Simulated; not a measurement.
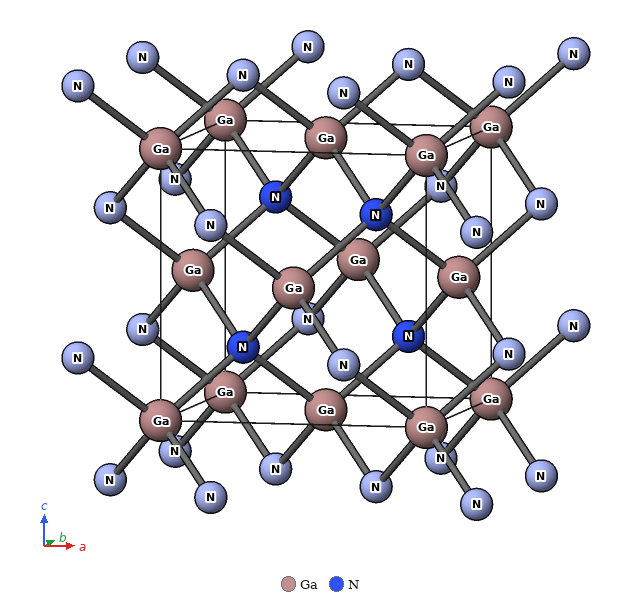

We look at a ball-and-stick model of the crystal slightly off an axis. The wireframe shows the conventional unit cell. Neighbours across the faces are drawn wherever a bond reaches them, in fainter colours.

GaN, zinc blende (sphalerite type), space group F-43m (No. 216), a = 4.498 Å, b = 4.498 Å, c = 4.498 Å, α = 90.00°, β = 90.00°, γ = 90.00°. The model was built from a structure listed in the Materials Project. Earlier steps of the study may have refined or changed the cell and positions. The program was used for an electronic-structure calculation on it.

This one geometry was computed with an electronic-structure code (DFT, plane waves, PAW) at six levels of theory: PBE with spin-orbit coupling, r2SCAN0, LC-wPBE, r2SCAN, HSE06 and PBE. It was relaxed beforehand with r2SCAN.

Question: Which level gives the highest pressure at this volume, and what does that say about its equilibrium volume?

Answer: Highest: PBE with spin-orbit coupling (6.2 GPa) and PBE (6.2 GPa), which points to the largest equilibrium volume. Lowest, with the smallest volume: LC-wPBE (-5.9 GPa). Levels within 0.5 GPa of each other can't be told apart.

Question: How does the band gap change with the level of theory?

Answer: PBE with spin-orbit coupling: a gap of 1.75 eV, direct; PBE: a gap of 1.76 eV, direct; r2SCAN: a gap of 2.17 eV, direct; HSE06: a gap of 3.01 eV, direct; r2SCAN0: a gap of 3.99 eV, direct; LC-wPBE: a gap of 8.30 eV, direct.

Question: Collect the results in a table.

Answer:
| level | cutoff (eV) | k-mesh of the run's cell | gap (eV) | pressure (GPa) |
| --- | --- | --- | --- | --- |
| PBE with spin-orbit coupling | 420 | 10×10×10 | 1.75 | 6.2 |
| r2SCAN0 | 500 | 6×6×6 | 3.99 | -3.7 |
| LC-wPBE | 420 | 6×6×6 | 8.30 | -5.9 |
| r2SCAN | 500 | 10×10×10 | 2.17 | 0.0 |
| HSE06 | 420 | 6×6×6 | 3.01 | 0.0 |
| PBE | 420 | 10×10×10 | 1.76 | 6.2 |

Gaps are taken on the k-mesh or band path of each run.

Run times: 6 timed runs behind this (inputs of 2 atoms) took 1.3 to 27 s of wall time each (median 8.9 s), on 2 threads of Arm Neoverse V2. Of these: PBE band structure, 1.3 s; r2SCAN single point, 2.1 s; LC-wPBE single point, 14 s; HSE06 single point, 23 s; r2SCAN0 single point, 27 s. Launch command: `dft run input.yaml --threads 2 --pin off --max-ram 2211MiB --backend cpu --events-out ev --progress --plain --runs-dir out`. The times give a sense of scale, and aren't a controlled comparison. The hosts were shared with other jobs. The program was a development build.
